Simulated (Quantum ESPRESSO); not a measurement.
## Be: 7 runs along one coordinate

System: Be (2 atoms in the cell).
Method: Kohn-Sham DFT of a periodic cell, PBEsol, GBRV 1.5 PBEsol, no spin polarisation (Quantum ESPRESSO 7.5).

The 7 runs differ only in the geometry, by an even scaling of the cell at fixed fractional positions. The structure derives from an entry of the Crystallography Open Database.

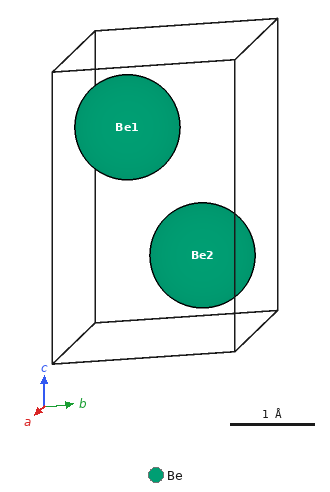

Figure 1. The structure of run 4 (spheres-only view of the cell of the calculation, seen slightly off an axis; atoms are numbered from 1 in the order of the input). An atom can appear more than once, as a periodic image.

### Input file of run 4
```
&CONTROL
  calculation = 'scf'
  prefix = 'pwscf'
  outdir = './tmp'
  pseudo_dir = './pseudo'
  tprnfor = .true.
  tstress = .true.
  disk_io = 'low'
/
&SYSTEM
  ibrav = 0
  celldm(1) = 8
  nat = 2
  ntyp = 1
  ecutwfc = 45
  ecutrho = 360
  nbnd = 9
  occupations = 'smearing'
  smearing = 'fd'
  degauss = 0.00367493
/
&ELECTRONS
  conv_thr = 4d-10
  electron_maxstep = 120
  mixing_beta = 0.5
/
ATOMIC_SPECIES
Be     9.0122 be_pbesol_v1.4.uspp.F.UPF
CELL_PARAMETERS alat
  0.5398238890759   0.0000000000000   0.0000000000000
 -0.2699119445380   0.4675012015169   0.0000000000000
  0.0000000000000   0.0000000000000   0.8466445469855
ATOMIC_POSITIONS crystal
Be     0.6666666667    0.3333333333    0.7500000000
Be     0.3333333333    0.6666666667    0.2500000000
K_POINTS automatic
13 13 8 0 0 0
```

### File pp_density.in of run 4
```
&INPUTPP
  prefix = 'pwscf'
  outdir = './tmp'
  filplot = 'density.dat'
  plot_num = 0
/
&PLOT
  nfile = 1
  filepp(1) = 'density.dat'
  iflag = 3
  output_format = 6
  fileout = 'density.cube'
/
```

### File pp_potential.in of run 4
```
&INPUTPP
  prefix = 'pwscf'
  outdir = './tmp'
  filplot = 'potential.dat'
  plot_num = 11
/
&PLOT
  nfile = 1
  filepp(1) = 'potential.dat'
  iflag = 3
  output_format = 6
  fileout = 'potential.cube'
/
```

Command:
```bash
OMP_NUM_THREADS=1 mpirun -n 2 pw.x -nk 2 -in pw.in > pw.out
OMP_NUM_THREADS=1 mpirun -n 1 pp.x -in pp_density.in > pp_density.out
OMP_NUM_THREADS=1 mpirun -n 1 pp.x -in pp_potential.in > pp_potential.out
```

Lattice vectors (Å) and fractional positions of run 4:
```
   2.285300    0.000000    0.000000
  -1.142650    1.979128    0.000000
   0.000000    0.000000    3.584200
Be  0.666667  0.333333  0.750000
Be  0.333333  0.666667  0.250000
```

Run 5 has the same physical settings and fractional positions; its lattice vectors (Å) are:
```
   2.300435    0.000000    0.000000
  -1.150217    1.992235    0.000000
   0.000000    0.000000    3.607937
```

### Results, with one run withheld

| run | volume per atom (Å³) | free energy per atom, from the lowest run given (meV) | pressure (GPa) |
| --- | --- | --- | --- |
| 1 | 7.619 | 3.20 | 4.27 |
| 2 | 7.781 | 0.24 | 1.46 |
| 3 | 7.943 | 0.00 | −1.11 |
| 4 | 8.105 | 2.26 | −3.47 |
| 5 | 8.268 | ? | ? |
| 6 | 8.430 | 13.42 | −7.60 |
| 7 | 8.592 | 21.95 | −9.41 |

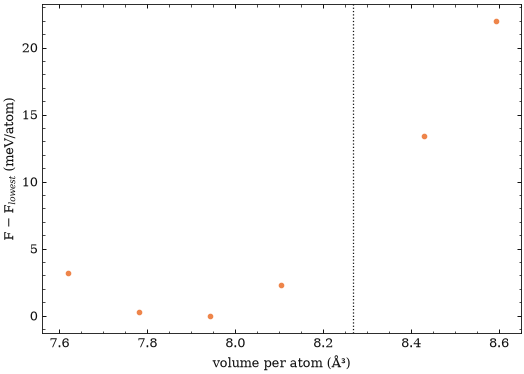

Figure 2. Free energy per atom of the runs given; the dotted line marks run 5.

Fit the runs given and predict run 5.

A cubic polynomial in V^(−2/3) (the Birch–Murnaghan form), fitted to the 6 runs given, misses them by at most 0.01 meV per atom. With x = V^(−2/3) − 0.24863 Å⁻², it reads F = 1.4989 − 861.83 x + 1.0911e+05 x² − 1.4186e+05 x³ (meV per atom). At run 5 it gives 6.81 meV per atom, and the run itself gives 6.79. The slope of the fit gives a pressure −dF/dV of −5.55 GPa there, and the run prints −5.62 GPa. The two needn't agree exactly: the fit is approximate, and the printed stress carries an error of its own. The fit has its minimum at 7.876 Å³ per atom, where V d²F/dV² gives 124 GPa. Cell shape and fractional positions are held, so this is the stiffness under even scaling; the relaxed bulk modulus wasn't computed.

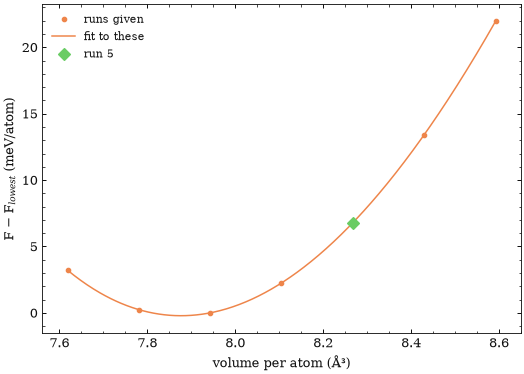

Figure 3. The fit and the withheld run.

### Some lines of the output (run 5)
```
[...]
     unit-cell volume          =     111.5851 (a.u.)^3
     number of k points=   105  Fermi-Dirac smearing, width (Ry)=  0.0037
     total energy              =     -56.19748245 Ry
     total energy              =     -56.19739213 Ry
     total energy              =     -56.19740461 Ry
     total energy              =     -56.19740507 Ry
     the Fermi energy is     8.1255 ev
!    total energy              =     -56.19740507 Ry
     The total energy is F=E-TS. E is the sum of the following terms:
     Computing stress (Cartesian axis) and pressure
          total   stress  (Ry/bohr**3)                   (kbar)     P=      -56.22
```

Time and hardware: 7 timed runs behind this (PBEsol single point; inputs of 2 atoms) needed 2.9 to 4.6 s of wall time each (median 3 s), on 2 MPI ranks of Arm Neoverse V1. The hosts were shared, so the times are rough.
